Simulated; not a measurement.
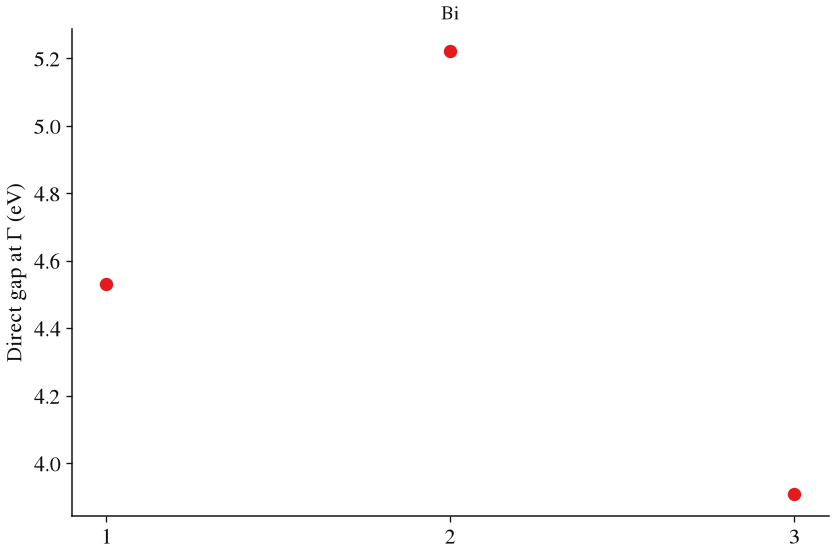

Direct gap at Γ, by several methods on one cell of Bi, space group R-3m (No. 166), 2 atoms in the primitive cell, volume scaled by a factor 0.94; a = 4.442 Å, c = 11.573 Å (hexagonal axes). All runs are without spin-orbit coupling and carry no moments. The cell is at 6 GPa in PBE. The smallest gap is indirect or lies off these points.

Which column is which method? They are HSE06, PBE0 and PBE.

1 is HSE06; 2 is PBE0; 3 is PBE.

| method | program | Γ (eV) |
| --- | --- | --- |
| PBE | LAPW | 3.91 |
| HSE06 | unnamed code | 4.53 |
| PBE0 | unnamed code | 5.22 |

Settings. PBE: all-electron LAPW, 7×7×7 k mesh, Fermi-Dirac smearing of 0.05 eV. HSE06: built-in PAW, 4×4×4 k mesh, 420 eV cutoff, Fermi-Dirac smearing of 0.05 eV. PBE0: built-in PAW, 4×4×4 k mesh, 420 eV cutoff, Fermi-Dirac smearing of 0.05 eV.

These are three of the 8 methods that were run on this cell. The runs come from different bases and meshes, which adds differences of its own. Spin-orbit coupling is left out, which matters for Bi and can close so small a gap. HSE06 and PBE0: the k mesh is coarse, so the values aren't converged, least of all with exact exchange. HSE06 and PBE0: the PAW data sets were made with another functional. Over all k points computed the smallest gap is 0.30 eV in PBE, 0.11 eV in HSE06 and 0.66 eV in PBE0, and a mesh with an odd division can miss a smaller one.

Wall time of the runs with 2 atoms in the input: PBE single point, 13 s on one thread of Intel Xeon Platinum 8559C (Emerald Rapids); HSE06 single point, 17 s on one NVIDIA H100 GPU, with 2 threads of AMD EPYC 7R13 (Zen 3); PBE0 single point, 40 s on 2 threads of AMD EPYC (Zen 3). This isn't a like-for-like benchmark. The hosts were shared with other jobs. The program was a development build.
